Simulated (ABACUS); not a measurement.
# Energy of YbP along an even scaling of the cell

System: YbP (Fm-3m, 2 atoms in the cell).
Method: Kohn-Sham DFT of a periodic cell, PBE, PseudoDojo NC SR 0.4.1 PBE standard, lanthanides 3+ (f in core), spin-polarised (ABACUS 3.10.1).

The 7 runs differ only in the geometry, by an even scaling of the cell at fixed fractional positions. The structure derives from an entry of the Crystallography Open Database.

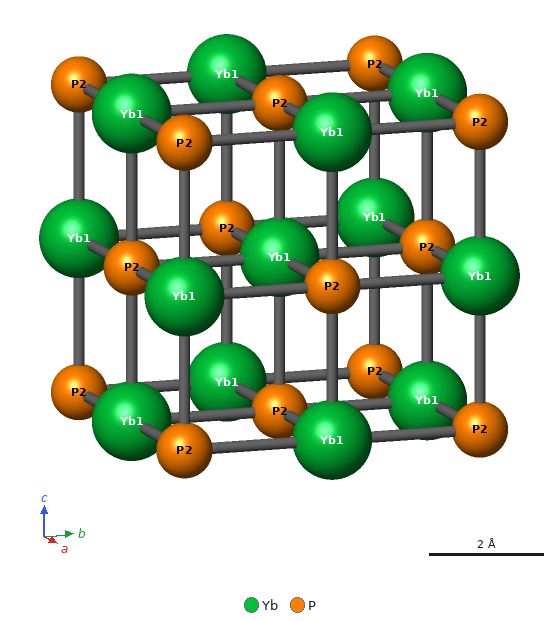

Figure 1. The structure of run 4 (ball-and-stick view of the cell 4 times as large as that of the calculation, set on its symmetry axes, seen slightly off an axis; atoms are numbered from 1 in the order of the input).

## Input file of run 4
```
INPUT_PARAMETERS
suffix              YbP
calculation         scf
basis_type          pw
pseudo_dir          ./
symmetry            1
dft_functional      pbe
ecutwfc             50
pseudo_rcut         10
nspin               2
nbands              12
ks_solver           dav
smearing_method     fd
smearing_sigma      0.00367493
scf_thr             1e-08
scf_nmax            100
mixing_type         broyden
mixing_beta         0.4
cal_force           1
cal_stress          1
kpar                4
```

## File STRU of run 4
```
ATOMIC_SPECIES
Yb 173.0540 Yb.upf
P 30.9738 P.upf

LATTICE_CONSTANT
1.8897261246

LATTICE_VECTORS
0.0000000000 2.7757500000 2.7757500000
2.7757500000 0.0000000000 2.7757500000
2.7757500000 2.7757500000 0.0000000000

ATOMIC_POSITIONS
Direct

Yb
0.0
1
0.5000000000 0.5000000000 0.5000000000 1 1 1 mag 0

P
0.0
1
0.0000000000 0.0000000000 0.0000000000 1 1 1 mag 0
```

## File KPT of run 4
```
K_POINTS
0
Gamma
8 8 8 0 0 0
```

Command:
```bash
OMP_NUM_THREADS=1 mpirun -np 4 abacus > log
```

Lattice vectors (Å) and fractional positions of run 4:
```
   0.000000    2.775750    2.775750
   2.775750    0.000000    2.775750
   2.775750    2.775750    0.000000
Yb  0.500000  0.500000  0.500000
P   0.000000  0.000000  0.000000
```

Run 3 differs from it as follows:
```diff
-0.0000000000 2.7757500000 2.7757500000
-2.7757500000 0.0000000000 2.7757500000
-2.7757500000 2.7757500000 0.0000000000
+0.0000000000 2.7571202440 2.7571202440
+2.7571202440 0.0000000000 2.7571202440
+2.7571202440 2.7571202440 0.0000000000
```

## Results, with one run withheld

```tsv
run	volume per atom (Å³)	free energy per atom, from the lowest run given (meV)	pressure (GPa)
1	20.103	21.62	5.69
2	20.531	8.72	3.39
3	20.959	?	?
4	21.387	0.00	−0.58
5	21.814	3.10	−2.28
6	22.242	10.51	−3.81
7	22.670	21.84	−5.19
```

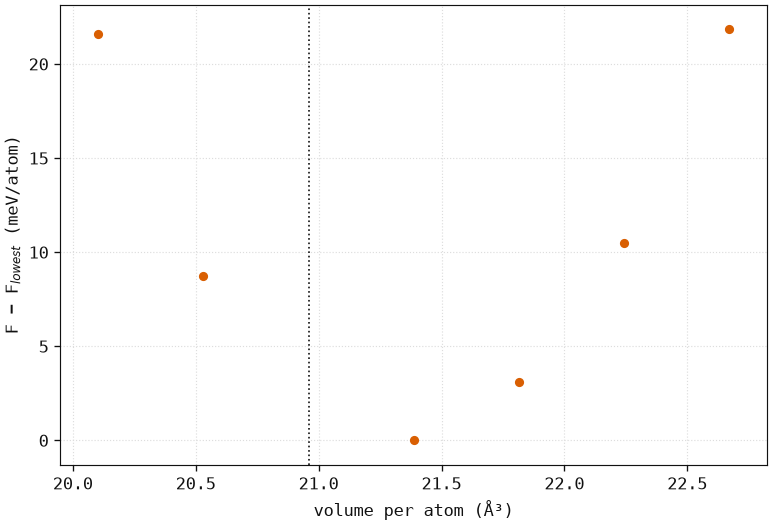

Figure 2. Free energy per atom of the runs given; the dotted line marks run 3.

Estimate the energy of run 3 from the others.

A cubic polynomial in V^(−2/3) (the Birch–Murnaghan form), fitted to the 6 runs given, misses them by at most 0.01 meV per atom. With x = V^(−2/3) − 0.12963 Å⁻², it reads F = 0.098394 − 705.18 x + 8.0323e+05 x² + 3.3244e+05 x³ (meV per atom). At run 3 it gives 1.70 meV per atom, and the run itself gives 1.73. The slope of the fit gives a pressure −dF/dV of 1.60 GPa there, and the run prints 1.30 GPa. The two needn't agree exactly: the fit is approximate, and the printed stress carries an error of its own. The fit has its minimum at 21.318 Å³ per atom, where V d²F/dV² gives 90.8 GPa: the bulk modulus at this level, since symmetry fixes the shape and the positions.

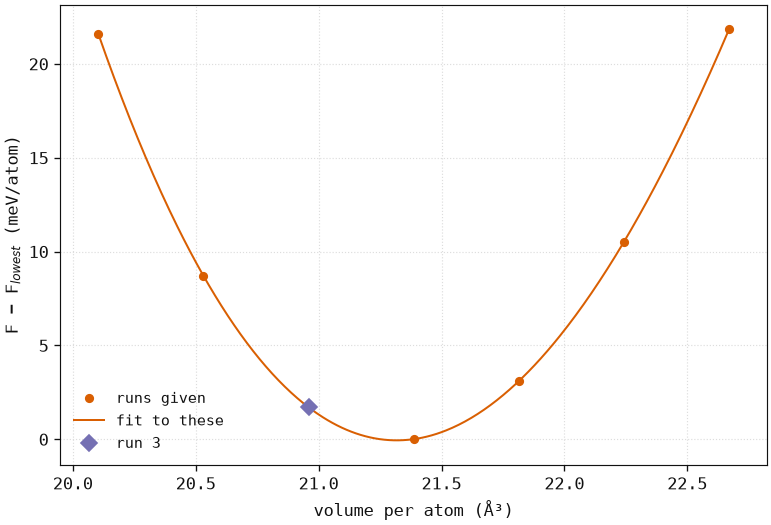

Figure 3. The fit and the withheld run.

## Some lines of the output (run 3)
```
[...]
 E_Fermi        0.7332625637         9.9765489967
 E_Fermi        0.7419123031         10.0942347388
 E_Fermi        0.7430434501         10.1096247826
 E_Fermi        0.7410486346         10.0824839259
 E_Fermi        0.7412369814         10.0850465158
 E_Fermi        0.7413349347         10.0863792388
 E_Fermi        0.7413955983         10.0872046089
 E_Fermi        0.7414453976         10.0878821637
 E_KS(sigma->0) -107.2555674735      -1459.2868598637
 E_Fermi        0.7414439442         10.0878623892
 final etot is -1459.2879116 eV
 EFERMI = 10.087862389 eV
 TOTAL-PRESSURE: 13.037454 KBAR
 !FINAL_ETOT_IS -1459.2879116166275253 eV
```

Notes: Points of doubt noted for this run: f electrons in core.

Timing: 7 timed runs behind this (PBE equation of state; inputs of 2 atoms) took 7.5 to 9.5 s of wall time each (median 8.9 s), on 4 MPI ranks of Intel Xeon Platinum 8488C (Sapphire Rapids). The hosts were shared with other jobs, which can slow a run.
